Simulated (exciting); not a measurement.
**A series of single points on HfRu**

System: HfRu (Pm-3m, 2 atoms in the cell).
Method: Kohn-Sham DFT of a periodic cell, PBEsol, all-electron LAPW+lo, shipped species files, no spin polarisation (exciting sodium).

The 7 runs differ only in the geometry, by an even scaling of the cell at fixed fractional positions. The structure derives from an entry of the Crystallography Open Database.

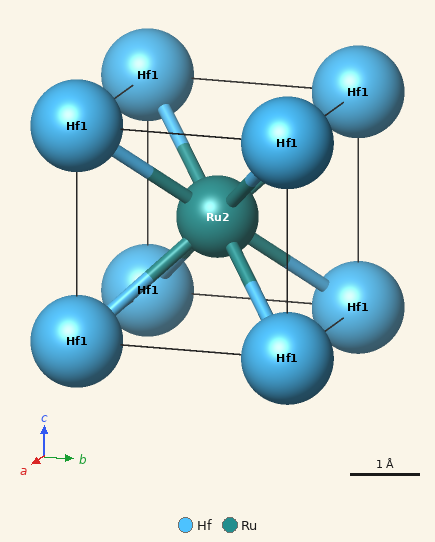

Figure 1. The structure of run 4 (ball-and-stick view of the cell of the calculation, seen slightly off an axis; atoms are numbered from 1 in the order of the input).

**Input of run 4**
```
<input>
  <title>HfRu</title>
  <structure speciespath="./" tshift="false">
    <crystal scale="1">
      <basevect>6.109484560915 0.000000000000 0.000000000000</basevect>
      <basevect>0.000000000000 6.109484560915 0.000000000000</basevect>
      <basevect>0.000000000000 0.000000000000 6.109484560915</basevect>
    </crystal>
    <species speciesfile="Hf.xml" rmt="2.3">
      <atom coord="0.000000000000 0.000000000000 0.000000000000"/>
    </species>
    <species speciesfile="Ru.xml" rmt="2.3">
      <atom coord="0.500000000000 0.500000000000 0.500000000000"/>
    </species>
  </structure>
  <groundstate do="fromscratch" ngridk="8 8 8" rgkmax="9" gmaxvr="14" lmaxapw="10" lmaxmat="10" lmaxvr="8" xctype="GGA_PBE_SOL" stype="Fermi Dirac" swidth="0.00183747" nempty="18" ValenceRelativity="iora*" epsengy="1e-05" epspot="1e-05" maxscl="60" tforce="true" outputlevel="normal"/>
</input>
```

Command:
```bash
OMP_NUM_THREADS=1 exciting_smp
```

Run 3 has the same physical settings and fractional positions; its lattice vectors (Å) are:
```
   3.211301    0.000000    0.000000
   0.000000    3.211301    0.000000
   0.000000    0.000000    3.211301
```

**Results, with one run withheld**

```csv
run,volume per atom (Å³),"free energy per atom, from the lowest run given (meV)"
1,15.882,14.11
2,16.220,0.00
3,16.558,?
4,16.896,1.10
5,17.234,14.64
6,17.572,35.32
7,17.910,63.16
```

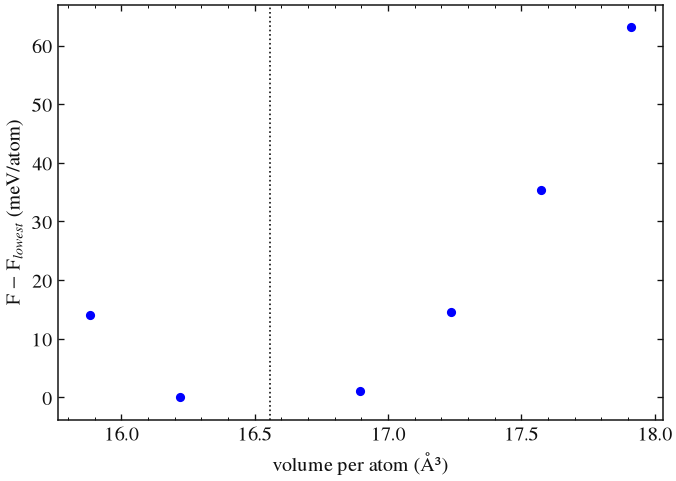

Figure 2. Free energy per atom of the runs given; the dotted line marks run 3.

What should run 3 give?

A cubic polynomial in V^(−2/3) (the Birch–Murnaghan form), fitted to the 6 runs given, misses them by at most 0.11 meV per atom. With x = V^(−2/3) − 0.15169 Å⁻², it reads F = 2.0094 − 5020.3 x + 1.0461e+06 x² − 5.5801e+05 x³ (meV per atom). At run 3 it gives −3.99 meV per atom, and the run itself gives −4.18. The fit has its minimum at 16.532 Å³ per atom, where V d²F/dV² gives 213 GPa: the bulk modulus at this level, since symmetry fixes the shape and the positions.

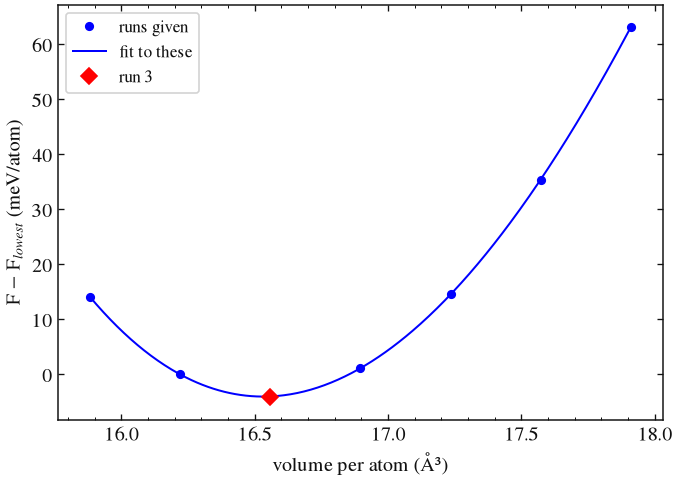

Figure 3. The fit and the withheld run.

**Some lines of the output (run 3)**
```
[...]
 DOS at Fermi energy (states/Ha/cell)       :        23.59205380
 Absolute change in total energy   (target) :  0.116440E-02  ( 0.100000E-04)
 Total energy                               :    -19622.91388616
 Fermi energy                               :         0.48114987
 DOS at Fermi energy (states/Ha/cell)       :        23.59216373
 Absolute change in total energy   (target) :  0.160860E-03  ( 0.100000E-04)
 Total energy                               :    -19622.91389575
 DOS at Fermi energy (states/Ha/cell)       :        23.59218802
 Absolute change in total energy   (target) :  0.958438E-05  ( 0.100000E-04)
 Total energy                               :    -19622.91390375
 DOS at Fermi energy (states/Ha/cell)       :        23.59218506
 Absolute change in total energy   (target) :  0.800548E-05  ( 0.100000E-04)
 Total energy                               :    -19622.91390154
 DOS at Fermi energy (states/Ha/cell)       :        23.59218505
```

Notes: Spin–orbit coupling is left out, which matters for Hf.

Wall-clock times with 2 atoms in the input: PBEsol single point, 67 s; PBEsol equation of state (6 runs), 65 to 74 s each. They ran on one thread of Arm Neoverse V2. Each time covers all that its run computed. The hosts were shared with other jobs, which can slow a run.
